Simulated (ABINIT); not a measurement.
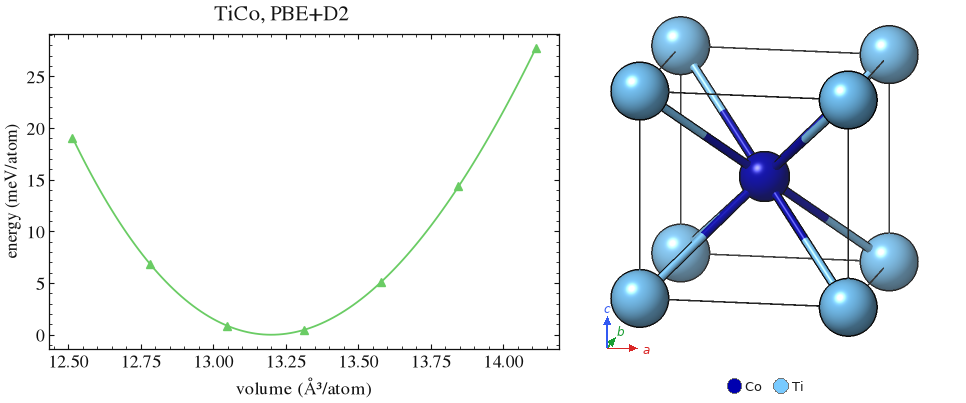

Plotted: energy against volume for TiCo, space group Pm-3m (No. 221). The conventional cell is drawn beside the plot.

The given structure:
```cif
data_structure
_symmetry_space_group_name_H-M 'P 1'
_symmetry_Int_Tables_number 1
_cell_length_a 2.9861
_cell_length_b 2.9861
_cell_length_c 2.9861
_cell_angle_alpha 90.000
_cell_angle_beta 90.000
_cell_angle_gamma 90.000
_cell_volume 26.63
loop_
_atom_site_label
_atom_site_type_symbol
_atom_site_fract_x
_atom_site_fract_y
_atom_site_fract_z
_atom_site_occupancy
Co1 Co 0.50000 0.50000 0.50000 1
Ti1 Ti 0.00000 0.00000 0.00000 1
```

Method: plane-wave DFT, collinear spins; energies at scaled volumes of the given cell, shape and fractions fixed, counted from the fit's minimum, third-order Birch-Murnaghan fit (ABINIT 10.8.3). Level: PBE with D2, collinear spin.

k mesh 7×7×7; occupations Fermi–Dirac; smearing width 0.05 eV; potentials JTH PAW PBE v2.0; wave cutoff 707.5 eV; program settings ecut fine grid 1306.15 eV.

This calculation gives: equilibrium volume 13.20 Å³/atom and bulk modulus 157 GPa.

Now the level changes from PBE with D2 to PBE with D3(BJ). Predict the effect.

The equilibrium volume falls from 13.20 to 12.79 Å³/atom (−3.1 %) and the bulk modulus rises from 157 to 186 GPa (+18 %).

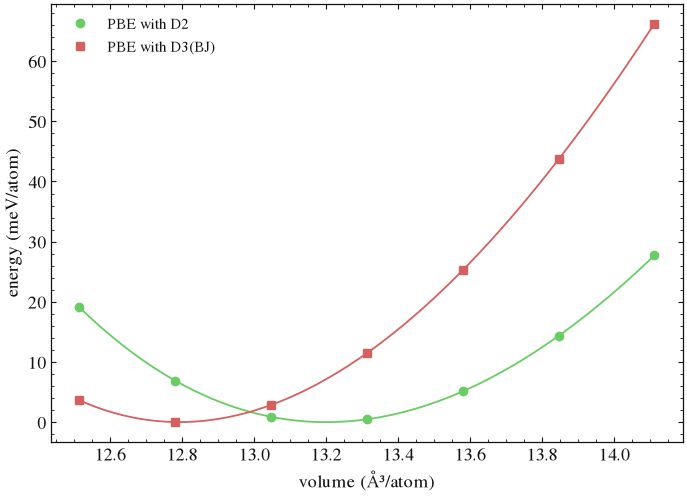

The two results together.

For both, limits of the calculation: pressures at fixed basis lie under the slope of the energies.

V0 and the bulk modulus come from third-order Birch–Murnaghan fits.

Wall-clock times with 2 atoms in the input: PBE+D2 equation of state, 6 min; PBE+D3(BJ) equation of state, 6.2 min. They ran on one thread of Arm Neoverse V1. Launch command: `abinit run.abi > log 2>&1`. This isn't a like-for-like benchmark. The hosts were shared with other jobs.
